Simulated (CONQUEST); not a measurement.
## Single-point calculation at one volume of an equation of state of Li

Li (2 atoms in the cell), computed with Kohn-Sham DFT of a periodic cell, PBE, PseudoDojo NC PBE, no spin polarisation (CONQUEST 1.3).

The structure derives from an entry of the Crystallography Open Database. It belongs to a series of runs on one base structure; here: volume scaled by 1.06.

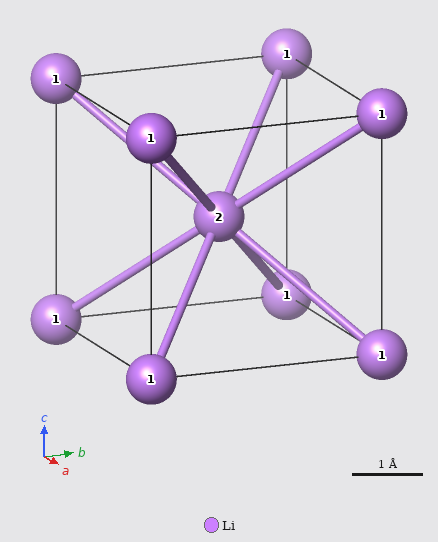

The structure (ball-and-stick view of the cell of the calculation, seen slightly off an axis; atoms are numbered from 1 in the order of the input). Near neighbours in the crystal (not all of them lie inside the picture): Li has 8 Li at 3.10 Å.

Input file
```
IO.Title Li
IO.Coordinates coords.dat
IO.FractionalAtomicCoords T
IO.Iprint 2
IO.Iprint_init 1
General.NumberOfSpecies 1
General.PseudopotentialType hamann
AtomMove.TypeOfRun static
AtomMove.FullStress T
Grid.PointsAlongX 36
Grid.PointsAlongY 36
Grid.PointsAlongZ 36
DM.SolutionMethod diagon
Diag.MPMesh T
Diag.GammaCentred T
Diag.MPMeshX 8
Diag.MPMeshY 8
Diag.MPMeshZ 8
Diag.kT 0.00183747
minE.SCTolerance 1e-6
SC.MaxIters 100
IO.AtomChargeOutput T
%block ChemicalSpeciesLabel
1 6.940 Li
%endblock
```

Run on 1 thread of AMD EPYC 7571, 12 GiB of memory available, shared host.

Command:
```bash
Conquest
```

Output
```
Simulation cell dimensions:     6.7617 a0 x     6.7617 a0 x     6.7617 a0

      Atomic coordinates (a0)
         Atom         X         Y         Z  Species
            1    0.0000    0.0000    0.0000        1
            2    3.3808    3.3808    3.3808        1

         Monkhorst-Pack mesh:   8 x   8 x   8 gamma-centred
        This calculation includes non-local pseudopotentials,
         with a maximum core radius of     10.08002921

    Job title: Li
    Job to be run: static calculation

    Ground state search:
      Support functions represented with PAO basis
      1:1 PAO to SF mapping
      Non-spin-polarised electrons
      Solving for the K matrix using diagonalisation
      Using Fermi-Dirac smearing

    Integration grid size:     36 x   36 x   36

    Integration grid spacing:  0.188 a0 x 0.188 a0 x 0.188 a0

    Number of species:  1
    --------------------------------------------------------
    |   #  mass (au)  Charge (e)  SF Rad (a0)  NSF  Label  |
    --------------------------------------------------------
    |   1      6.940       3.000       10.330    6  Li     |
    --------------------------------------------------------
          SCF tolerance:                 0.00000100
          SCF iterations:               100

    The functional used will be GGA PBE96

           radial cut-off to be used is taken to be max PAO cut-off radius for this species:   10.080029

           greatest ang. mom. for making density from PAOs:  1
    Minimum blocs/proc is      729. Maximum blocs/proc is      729
    set_atom_dens: In set_atomic_density, electrons :       6.000000000000
 matrix_size & matrix_size_padH =           12          12

    Screened ion int: energy:      -7.164462027887 Ha

    new_SC_potl: Starting.  Tolerance:  0.10000E-05

    PulayMixSC: Starting Pulay mixing, A_up =  0.500 A_dn =  0.500
    PulayMixSC: Spin non-polarised calculation.
          Harris-Foulkes Energy            :       -14.401627113302727 Ha
          GroundState Energy (E-(1/2)TS)   :       -14.401793732628070 Ha
          Free Energy (E-TS)               :       -14.401960351953415 Ha
          DFT Total Energy                 :       -14.401230188365986 Ha
          Total number of electrons        :         5.999999999999276
    PulayMixSC: Pulay iteration     1 residual:              0.26825E-02
          Harris-Foulkes Energy            :       -14.401335409487992 Ha
          GroundState Energy (E-(1/2)TS)   :       -14.401501788472940 Ha
          Free Energy (E-TS)               :       -14.401668167457890 Ha
          DFT Total Energy                 :       -14.401245783138435 Ha
          Total number of electrons        :         6.000032718662409
    PulayMixSC: Pulay iteration     2 residual:              0.12586E-02
          Harris-Foulkes Energy            :       -14.401250850900013 Ha
          GroundState Energy (E-(1/2)TS)   :       -14.401417022681928 Ha
          Free Energy (E-TS)               :       -14.401583194463843 Ha
          DFT Total Energy                 :       -14.401250851353041 Ha
          Total number of electrons        :         6.000062973025786
    PulayMixSC: Pulay iteration     3 residual:              0.25841E-04
          Harris-Foulkes Energy            :       -14.401250949598538 Ha
          GroundState Energy (E-(1/2)TS)   :       -14.401417120667990 Ha
          Free Energy (E-TS)               :       -14.401583291737442 Ha
          DFT Total Energy                 :       -14.401250949544771 Ha
          Total number of electrons        :         6.000066112637628
    PulayMixSC: Pulay iteration     4 residual:              0.91180E-06
    PulayMixSC: Reached SCF tolerance of  0.91180E-06 after      4 iterations
      | Number of electrons      =         6.000066
      |* band energy as 2Tr[K.H] =        -8.268644500396045 Ha
      |  screened ion-ion energy =        -7.164462027886951 Ha
      |  Ha correction           =         0.086664608679731 Ha
      |  XC correction           =         0.945191171693358 Ha
      | GS Energy as E-(1/2)TS   =       -14.401417120667990 Ha
      | Free Energy as E-TS      =       -14.401583291737442 Ha
      |* Harris-Foulkes energy   =       -14.401250949598538 Ha
      |* DFT total energy        =       -14.401250949544771 Ha
      |  estimated accuracy      =        -0.000000000053767 Ha

    force: Forces on atoms (Ha/a0)
    force:  Atom   X              Y              Z
    force:     1   0.0000000000  -0.0000000000  -0.0000000000
    force:     2  -0.0000000000  -0.0000000000  -0.0000000000

    force: Maximum force :        0.00000000(Ha/a0) on atom         1 in z direction
    force: Force Residual:        0.00000000 Ha/a0
    force: Total stress:          1.29584608     0.00000000     0.00000000 GPa
                             0.00000000     1.29584608     0.00000000
                             0.00000000     0.00000000     1.29584608
    force: Average pressure:     -1.29584608 GPa

    force: Finished force
    get_E_and_F: Change in energy during last step of electronic optimisation: -0.98699E-07

    BIBLIOGRAPHY: Please consider citing the following references in the conquest.bib file

    CONQUEST:         Bowler2002pt, Miyazaki2004, Nakata2020
    Basis:            Bowler2019
    DM:               Bowler:2006xr
    Pseudopotentials: Hamann2013, Bowler2019
    XC functional:    Perdew1996
```

Results in brief

```csv
quantity,value
outcome,converged
space group (tolerance 0.01 Å),Im-3m (229)
electrons treated,6
free energy,−391.8870 eV
Fermi energy,−5.731 eV
gap on the k-point mesh,none (metallic)
pressure,−1.30 GPa
largest force (length of the vector),under 0.001 eV/Å
wall time,48 s
peak memory,0.33 GiB
```
